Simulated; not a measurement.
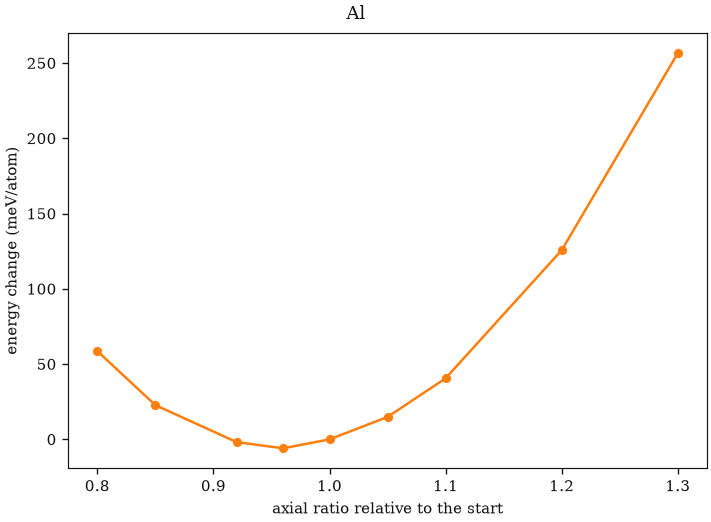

The figure shows the energy change against relative axial ratio for Al, space group P6_3/mmc (No. 194).

Structure:
```xyz
2
Lattice="2.8125 0.0000 0.0000 -1.4062 2.4357 0.0000 0.0000 0.0000 4.8669" Properties=species:S:1:pos:R:3 pbc="T T T"
Al    1.4062    0.8119    3.6501
Al    0.0000    1.6238    1.2167
```

Computed with an electronic-structure code: deformation of a crystal at fixed volume, lengths along the axis scaled against those across it, fractional coordinates fixed, by plane-wave density functional theory with PAW datasets, free energies less that of the undisturbed cell, pressure positive in compression; scalar-relativistic. Level: PBEsol, no spin polarisation.

- wave cutoff: 420 eV
- k mesh: 21×21×12
- occupations: Gaussian
- smearing width: 0.15 eV
- k shift: (0, 0, 0) (mesh steps)
- start: as given
- path: axial
- axis direction: (0, 0, 1) (Cartesian unit vector)

From this curve and the settings, what does the calculation give for the pressure at the same points?

The pressure goes from 0.8 GPa at relative axial ratio 0.80 to 8.9 GPa at 1.30, not monotonically, with a low of −1.6 GPa at 0.96, and changes sign near 0.83 and 1.08.

```
axial ratio relative to the start  pressure (GPa)
                             0.80             0.8
                             0.85            -0.6
                             0.92            -1.6
                             0.96            -1.6
                             1.00            -1.3
                             1.05            -0.6
                             1.10             0.6
                             1.20             4.1
                             1.30             8.9
```

Caveats: reference crystal is not relaxed; the atomic fractions, and in a volume scan the shape, are frozen while scaling, which makes layered, chain and framework solids too stiff.

Run times: 9 of the runs behind this (PBEsol single point; inputs of 2 atoms) took 3.9 to 6.2 s of wall time each (median 4.4 s), on one thread of Intel Xeon at 2.7 GHz. Launch command: `dft run input.yaml --threads 1 --pin off --max-ram 2560MiB --backend cpu --events-out ev --progress --plain --runs-dir out`. The hosts were shared, and the program was a development build.
